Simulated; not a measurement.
Geometry relaxation, with input and output: ZrSe$_{2}$ (part 2 of 2)

Continued. System: ZrSe$_{2}$ (slab, 12 atoms in the cell). Method: DFT PBE+D3(BJ), scalar-relativistic, plane waves, PAW, no spin polarisation; cutoff 420 eV, 12×12×1 k-mesh, Gaussian smearing of 0.01 eV. The structure derives from an entry of the Crystallography Open Database.

Output, continued:
```
--- Forces (eV/Å), atoms counted from 1 ---
  atom   1  Se     0.00000000     0.00000000    -0.00055230
  atom   2  Zr     0.00000000    -0.00000000     0.00036103
  atom   3  Se    -0.00000000    -0.00000000     0.00034471
  atom   4  Se     0.00000000     0.00000000    -0.00040982
  atom   5  Zr     0.00000000    -0.00000000     0.00011069
  atom   6  Se     0.00000000    -0.00000000     0.00033430
  atom   7  Se    -0.00000000     0.00000000    -0.00033430
  atom   8  Zr     0.00000000     0.00000000    -0.00011069
  atom   9  Se     0.00000000    -0.00000000     0.00040982
  atom  10  Se    -0.00000000     0.00000000    -0.00034471
  atom  11  Zr     0.00000000     0.00000000    -0.00036103
  atom  12  Se     0.00000000    -0.00000000     0.00055230
  max |Σ_I F_I| component: 1.04e-17 eV/Å
--- 2D stress c σ (N/m, compression-positive) ---
        0.003285       0.000000       0.000000
        0.000000       0.003285       0.000000
        0.000000       0.000000       0.000000
  P = ½ c Tr σ = 0.0033 N/m
--- Band table (eV; the first three rows and the last of 19) ---
  k-point 0: bands = ["-54.9339", "-54.9339", "-54.9296", "-54.9296", "-52.4915", "-52.4915", "-52.4908", "-52.4908", "-52.4884", "-52.4884", "-52.4884", "-52.4884", "-52.4876", "-52.4875", "-52.4847", "-52.4847", "-52.4808", "-52.4808", "-52.4807", "-52.4807", "-52.4789", "-52.4789", "-52.4789", "-52.4789", "-52.4781", "-52.4781", "-52.4781", "-52.4781", "-52.4753", "-52.4753", "-52.4684", "-52.4684", "-52.4684", "-52.4684", "-52.3876", "-52.3876", "-52.3876", "-52.3876", "-52.3808", "-52.3808", "-52.3808", "-52.3808", "-52.3801", "-52.3801", "-32.9919", "-32.9916", "-32.9836", "-32.9836", "-32.8718", "-32.8718", "-32.8718", "-32.8718", "-32.8649", "-32.8649", "-32.8649", "-32.8649", "-18.8718", "-18.7646", "-18.6204", "-18.5026", "-18.0013", "-17.8122", "-17.6503", "-17.5493", "-10.3810", "-10.0787", "-9.6548", "-9.2332", "-8.1093", "-8.1093", "-8.0751", "-8.0751", "-8.0317", "-8.0317", "-8.0262", "-8.0262", "-7.6318", "-7.0151", "-6.3079", "-5.7022", "-5.7022", "-5.6669", "-5.6099", "-5.6099", "-5.5184", "-5.5184", "-5.4770", "-5.4770", "-4.4502", "-4.4502", "-4.4325", "-4.4325", "-4.4114", "-4.4114", "-4.4090", "-4.4090", "-4.0608", "-3.8778", "-3.7178", "-3.6434", "-1.3304 (-1.3304°)", "-1.3304 (-1.3304°)", "-1.1731", "-1.1731", "-0.9997", "-0.9997"]
  k-point 1: bands = ["-54.9331", "-54.9330", "-54.9288", "-54.9288", "-52.4915", "-52.4914", "-52.4908", "-52.4908", "-52.4884", "-52.4884", "-52.4883", "-52.4883", "-52.4875", "-52.4874", "-52.4846", "-52.4846", "-52.4808", "-52.4808", "-52.4807", "-52.4806", "-52.4789", "-52.4789", "-52.4788", "-52.4788", "-52.4781", "-52.4781", "-52.4781", "-52.4781", "-52.4753", "-52.4753", "-52.4684", "-52.4684", "-52.4683", "-52.4683", "-52.3875", "-52.3875", "-52.3875", "-52.3875", "-52.3808", "-52.3808", "-52.3808", "-52.3808", "-52.3801", "-52.3801", "-32.9884", "-32.9881", "-32.9802", "-32.9802", "-32.8862", "-32.8861", "-32.8792", "-32.8792", "-32.8749", "-32.8748", "-32.8680", "-32.8680", "-18.8061", "-18.7012", "-18.5590", "-18.4403", "-17.9864", "-17.8029", "-17.6481", "-17.5528", "-10.2851", "-9.9990", "-9.5945", "-9.1735", "-8.4624", "-8.2759", "-8.2220", "-8.2006", "-8.0825", "-8.0431", "-7.9968", "-7.9883", "-7.1966", "-6.8079", "-6.3735", "-6.2482", "-6.1525", "-6.1007", "-6.0272", "-5.9704", "-5.8735", "-5.7780", "-5.7298", "-5.6470", "-4.3887", "-4.3713", "-4.3522", "-4.3479", "-4.1700", "-4.1498", "-4.1245", "-4.1220", "-3.9118", "-3.7144", "-3.5049", "-3.3834", "-1.6285 (-1.6285°)", "-1.5566 (-1.5566°)", "-1.4384", "-1.3949", "-1.3270", "-1.2264"]
  k-point 2: bands = ["-54.9308", "-54.9308", "-54.9266", "-54.9266", "-52.4915", "-52.4912", "-52.4908", "-52.4906", "-52.4884", "-52.4884", "-52.4881", "-52.4880", "-52.4874", "-52.4874", "-52.4846", "-52.4846", "-52.4808", "-52.4807", "-52.4806", "-52.4805", "-52.4789", "-52.4789", "-52.4786", "-52.4786", "-52.4781", "-52.4781", "-52.4779", "-52.4779", "-52.4752", "-52.4752", "-52.4683", "-52.4683", "-52.4682", "-52.4682", "-52.3875", "-52.3875", "-52.3872", "-52.3872", "-52.3808", "-52.3808", "-52.3807", "-52.3807", "-52.3800", "-52.3800", "-32.9791", "-32.9788", "-32.9710", "-32.9710", "-32.9250", "-32.9250", "-32.9179", "-32.9179", "-32.8832", "-32.8832", "-32.8763", "-32.8763", "-18.6213", "-18.5241", "-18.3896", "-18.2677", "-17.9417", "-17.7752", "-17.6413", "-17.5620", "-10.0173", "-9.7918", "-9.4775", "-9.0595", "-8.8854", "-8.5878", "-8.4820", "-8.4231", "-8.0257", "-7.9744", "-7.9182", "-7.9002", "-7.4010", "-7.2714", "-7.2148", "-7.1448", "-6.7195", "-6.4441", "-6.3959", "-6.2904", "-6.1881", "-6.1328", "-6.0966", "-5.7894", "-4.5336", "-4.5076", "-4.4927", "-4.4877", "-3.7015", "-3.6823", "-3.6551", "-3.6512", "-3.6090", "-3.4356", "-3.1934", "-2.9668", "-1.8922", "-1.8521", "-1.7396", "-1.5989 (-1.5989°)", "-1.4719", "-1.2925"]
  k-point 18: bands = ["-54.9202", "-54.9202", "-54.9160", "-54.9160", "-52.4913", "-52.4913", "-52.4907", "-52.4901", "-52.4885", "-52.4885", "-52.4870", "-52.4870", "-52.4864", "-52.4863", "-52.4842", "-52.4842", "-52.4803", "-52.4803", "-52.4802", "-52.4801", "-52.4790", "-52.4790", "-52.4777", "-52.4777", "-52.4776", "-52.4776", "-52.4775", "-52.4775", "-52.4749", "-52.4749", "-52.4679", "-52.4679", "-52.4678", "-52.4678", "-52.3874", "-52.3874", "-52.3859", "-52.3859", "-52.3806", "-52.3806", "-52.3805", "-52.3805", "-52.3796", "-52.3796", "-33.0156", "-33.0156", "-33.0155", "-33.0155", "-33.0083", "-33.0083", "-33.0078", "-33.0078", "-32.9336", "-32.9335", "-32.9259", "-32.9259", "-17.5914", "-17.5914", "-17.5874", "-17.5874", "-17.5802", "-17.5802", "-17.4750", "-17.4750", "-9.3772", "-9.3573", "-9.3573", "-9.3012", "-9.3012", "-9.2452", "-9.2452", "-9.2378", "-9.0515", "-9.0504", "-9.0504", "-8.8951", "-8.0146", "-7.8797", "-7.8797", "-7.7897", "-7.7897", "-7.7477", "-7.6845", "-7.6845", "-7.6050", "-7.6050", "-7.4964", "-7.3239", "-3.6344", "-3.6097", "-3.5837", "-3.5791", "-3.3588", "-3.3588", "-3.2230", "-3.2230", "-3.0497", "-3.0497", "-2.9009", "-2.9009", "-1.3798", "-1.3798", "-1.1488", "-1.1488", "-0.8409", "-0.8409"]
  ° read free of the cell's end (the report's vacuum.weakly_bound_levels)
--- Relaxed structure (5 steps of the walk, 4 accepted, 1 SCFs on fresh bases) ---
  F+E_penalty+E_count = -60508.50553022 eV   max|allowed force component| = 5.523e-4 eV/Å   (the final SCF, on the basis selected at the relaxed cell)
  cell:  # Å, volume = 831.5510 Å³
    - [3.740954799597228, 4.084498613039445e-34, -9.659356230224127e-82]
    - [-1.870477399798614, 3.239761890860523, 1.1513611972622243e-82]
    - [-1.773858335413529e-80, -7.799904102004949e-81, 68.6109369578]
  atoms:
    - { symbol: Se, position: [0.6666666666666666, 0.3333333333333333, 0.3445655335276981] }
    - { symbol: Zr, position: [1.9232360130255678e-19, 6.365689963479461e-35, 0.36788811032392205] }
    - { symbol: Se, position: [0.3333333333333333, 0.6666666666666666, 0.3911521557904536] }
    - { symbol: Se, position: [0.6666666666666666, 0.3333333333333333, 0.4327432198885896] }
    - { symbol: Zr, position: [5.9448087717993355e-21, 4.1335649113503015e-36, 0.45600549490828385] }
    - { symbol: Se, position: [0.3333333333333333, 0.6666666666666666, 0.4792656718881229] }
    - { symbol: Se, position: [0.6666666666666666, 0.3333333333333333, 0.5207343281118771] }
    - { symbol: Zr, position: [-5.944808771799088e-21, -3.554865823761258e-35, 0.5439945050917162] }
    - { symbol: Se, position: [0.3333333333333333, 0.6666666666666666, 0.5672567801114106] }
    - { symbol: Se, position: [0.6666666666666666, 0.3333333333333333, 0.6088478442095464] }
    - { symbol: Zr, position: [-1.9232360130255685e-19, 4.1335649113503015e-36, 0.632111889676078] }
    - { symbol: Se, position: [0.3333333333333333, 0.6666666666666666, 0.655434466472302] }
```

Trajectory as extended XYZ (Å, eV, eV/Å), 6 frames, from step=1 to step=6:
```
12
Lattice="3.7361 0.0000 0.0000 -1.8681 3.2356 0.0000 0.0000 0.0000 68.6109" Properties=species:S:1:pos:R:3:forces:R:3 step=1 energy=-60508.50485
Se    1.8681    1.0785   23.6527    0.0000   0.0000  -0.0380
Zr    0.0000    0.0000   25.2509    0.0000   0.0000   0.0277
Se    0.0000    2.1571   26.8490    0.0000   0.0000   0.0022
Se    1.8681    1.0785   29.6891    0.0000   0.0000   0.0053
Zr    0.0000    0.0000   31.2873    0.0000   0.0000   0.0025
Se    0.0000    2.1571   32.8854    0.0000   0.0000  -0.0019
Se    1.8681    1.0785   35.7256    0.0000   0.0000   0.0019
Zr    0.0000    0.0000   37.3237    0.0000   0.0000  -0.0025
Se    0.0000    2.1571   38.9218    0.0000   0.0000  -0.0053
Se    1.8681    1.0785   41.7620    0.0000   0.0000  -0.0022
Zr    0.0000    0.0000   43.3601    0.0000   0.0000  -0.0277
Se    0.0000    2.1571   44.9582    0.0000   0.0000   0.0380
12
Lattice="3.7459 0.0000 0.0000 -1.8730 3.2441 0.0000 0.0000 0.0000 68.6109" Properties=species:S:1:pos:R:3:forces:R:3 step=2 energy=-60508.50317 accepted=F
Se    1.8730    1.0814   23.6235    0.0000   0.0000   0.0504
Zr    0.0000    0.0000   25.2273    0.0000   0.0000  -0.0361
Se    0.0000    2.1627   26.8213    0.0000   0.0000   0.0101
Se    1.8730    1.0814   29.7154    0.0000   0.0000  -0.0433
Zr    0.0000    0.0000   31.3069    0.0000   0.0000  -0.0120
Se    0.0000    2.1627   32.8981    0.0000   0.0000   0.0073
Se    1.8730    1.0814   35.7129    0.0000   0.0000  -0.0073
Zr    0.0000    0.0000   37.3041    0.0000   0.0000   0.0120
Se    0.0000    2.1627   38.8955    0.0000   0.0000   0.0433
Se    1.8730    1.0814   41.7897    0.0000   0.0000  -0.0101
Zr    0.0000    0.0000   43.3836    0.0000   0.0000   0.0361
Se    0.0000    2.1627   44.9874    0.0000   0.0000  -0.0504
12
Lattice="3.7413 0.0000 0.0000 -1.8706 3.2401 0.0000 0.0000 0.0000 68.6109" Properties=species:S:1:pos:R:3:forces:R:3 step=3 energy=-60508.50540
Se    1.8706    1.0800   23.6418    0.0000   0.0000   0.0069
Zr    0.0000    0.0000   25.2427    0.0000   0.0000  -0.0062
Se    0.0000    2.1600   26.8387    0.0000   0.0000  -0.0023
Se    1.8706    1.0800   29.6901    0.0000   0.0000  -0.0087
Zr    0.0000    0.0000   31.2850    0.0000   0.0000   0.0014
Se    0.0000    2.1600   32.8798    0.0000   0.0000   0.0128
Se    1.8706    1.0800   35.7311    0.0000   0.0000  -0.0128
Zr    0.0000    0.0000   37.3259    0.0000   0.0000  -0.0014
Se    0.0000    2.1600   38.9209    0.0000   0.0000   0.0087
Se    1.8706    1.0800   41.7723    0.0000   0.0000   0.0023
Zr    0.0000    0.0000   43.3683    0.0000   0.0000   0.0062
Se    0.0000    2.1600   44.9692    0.0000   0.0000  -0.0069
12
Lattice="3.7412 0.0000 0.0000 -1.8706 3.2400 0.0000 0.0000 0.0000 68.6109" Properties=species:S:1:pos:R:3:forces:R:3 step=4 energy=-60508.50540
Se    1.8706    1.0800   23.6407    0.0000   0.0000  -0.0020
Zr    0.0000    0.0000   25.2402    0.0000   0.0000   0.0175
Se    0.0000    2.1600   26.8382    0.0000   0.0000  -0.0160
Se    1.8706    1.0800   29.6904    0.0000   0.0000   0.0023
Zr    0.0000    0.0000   31.2865    0.0000   0.0000   0.0023
Se    0.0000    2.1600   32.8828    0.0000   0.0000  -0.0037
Se    1.8706    1.0800   35.7281    0.0000   0.0000   0.0037
Zr    0.0000    0.0000   37.3244    0.0000   0.0000  -0.0023
Se    0.0000    2.1600   38.9205    0.0000   0.0000  -0.0023
Se    1.8706    1.0800   41.7727    0.0000   0.0000   0.0160
Zr    0.0000    0.0000   43.3707    0.0000   0.0000  -0.0175
Se    0.0000    2.1600   44.9703    0.0000   0.0000   0.0020
12
Lattice="3.7410 0.0000 0.0000 -1.8705 3.2398 0.0000 0.0000 0.0000 68.6109" Properties=species:S:1:pos:R:3:forces:R:3 step=5 energy=-60508.50544
Se    1.8705    1.0799   23.6410    0.0000   0.0000  -0.0006
Zr    0.0000    0.0000   25.2411    0.0000   0.0000   0.0003
Se    0.0000    2.1598   26.8373    0.0000   0.0000   0.0004
Se    1.8705    1.0799   29.6909    0.0000   0.0000  -0.0004
Zr    0.0000    0.0000   31.2870    0.0000   0.0000   0.0001
Se    0.0000    2.1598   32.8829    0.0000   0.0000   0.0004
Se    1.8705    1.0799   35.7281    0.0000   0.0000  -0.0004
Zr    0.0000    0.0000   37.3240    0.0000   0.0000  -0.0001
Se    0.0000    2.1598   38.9200    0.0000   0.0000   0.0004
Se    1.8705    1.0799   41.7736    0.0000   0.0000  -0.0004
Zr    0.0000    0.0000   43.3698    0.0000   0.0000  -0.0003
Se    0.0000    2.1598   44.9700    0.0000   0.0000   0.0006
12
Lattice="3.7410 0.0000 0.0000 -1.8705 3.2398 0.0000 0.0000 0.0000 68.6109" Properties=species:S:1:pos:R:3:forces:R:3 step=6 energy=-60508.50553
Se    1.8705    1.0799   23.6410    0.0000   0.0000  -0.0006
Zr    0.0000    0.0000   25.2411    0.0000   0.0000   0.0004
Se    0.0000    2.1598   26.8373    0.0000   0.0000   0.0003
Se    1.8705    1.0799   29.6909    0.0000   0.0000  -0.0004
Zr    0.0000    0.0000   31.2870    0.0000   0.0000   0.0001
Se    0.0000    2.1598   32.8829    0.0000   0.0000   0.0003
Se    1.8705    1.0799   35.7281    0.0000   0.0000  -0.0003
Zr    0.0000    0.0000   37.3240    0.0000   0.0000  -0.0001
Se    0.0000    2.1598   38.9200    0.0000   0.0000   0.0004
Se    1.8705    1.0799   41.7736    0.0000   0.0000  -0.0003
Zr    0.0000    0.0000   43.3698    0.0000   0.0000  -0.0004
Se    0.0000    2.1598   44.9700    0.0000   0.0000   0.0006
```

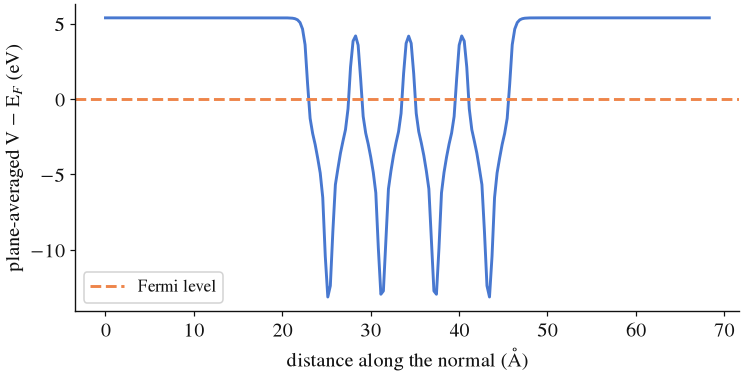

Fig. 1: Plane average of the electrostatic potential energy of an electron across the cell, from the Fermi level. The vacuum level lies 5.38 eV above the Fermi level.

The run was set up as follows.

Input:
```yaml
crystal:
  lattice:
    - [3.7361353392, 0.0, 0.0]
    - [-1.8680676696, 3.2355881157, 0.0]
    - [0.0, 0.0, 68.6109369578]
  atoms:
    - { symbol: Se, position: [0.6666666667, 0.3333333333, 0.3447370826] }
    - { symbol: Zr, position: [0.0, 0.0, 0.3680296059] }
    - { symbol: Se, position: [0.3333333333, 0.6666666667, 0.3913221292] }
    - { symbol: Se, position: [0.6666666667, 0.3333333333, 0.4327173453] }
    - { symbol: Zr, position: [0.0, 0.0, 0.4560098686] }
    - { symbol: Se, position: [0.3333333333, 0.6666666667, 0.479302392] }
    - { symbol: Se, position: [0.6666666667, 0.3333333333, 0.520697608] }
    - { symbol: Zr, position: [0.0, 0.0, 0.5439901314] }
    - { symbol: Se, position: [0.3333333333, 0.6666666667, 0.5672826547] }
    - { symbol: Se, position: [0.6666666667, 0.3333333333, 0.6086778708] }
    - { symbol: Zr, position: [0.0, 0.0, 0.6319703941] }
    - { symbol: Se, position: [0.3333333333, 0.6666666667, 0.6552629174] }
  periodic: [true, true, false]
basis:
  ecutwfc: 420
kpoints:
  mp_grid: { grid: [12, 12, 1] }
hamiltonian:
  xc: pbe
  dispersion: d3bj
scf:
  occupations: { method: gaussian, width: 0.01 }
output:
  forces: true
  stress: true
  eigenvalues: true
relax:
  adjacent_minimum: "off"
  f_tol: 0.005
  max_steps: 80
  cell: { stress_2d_tol: 0.02 }
```

Launch command:
```bash
dft run input.yaml --threads 8 --pin off --max-ram 22528MiB --backend cpu --events-out ev --progress --plain --runs-dir out
```

Results in brief:

- outcome: converged
- electrons treated: 176
- free energy: −60508.5055 eV
- vacuum level above the Fermi level, top face: 5.38 eV
- vacuum level above the Fermi level, bottom face: 5.38 eV
- Fermi energy: −5.381 eV
- gap on the k-point mesh: 0.19 eV
- final volume: 831.55 Å³
- work function (upper face): 5.38 eV
- largest force (length of the vector) at the end: 0.001 eV/Å
- hardware: 8 threads of Arm Neoverse V1, 24 GiB of memory available, shared host
- wall time: 2.6 min (CPU time 19 min)
- peak memory: 4.3 GiB
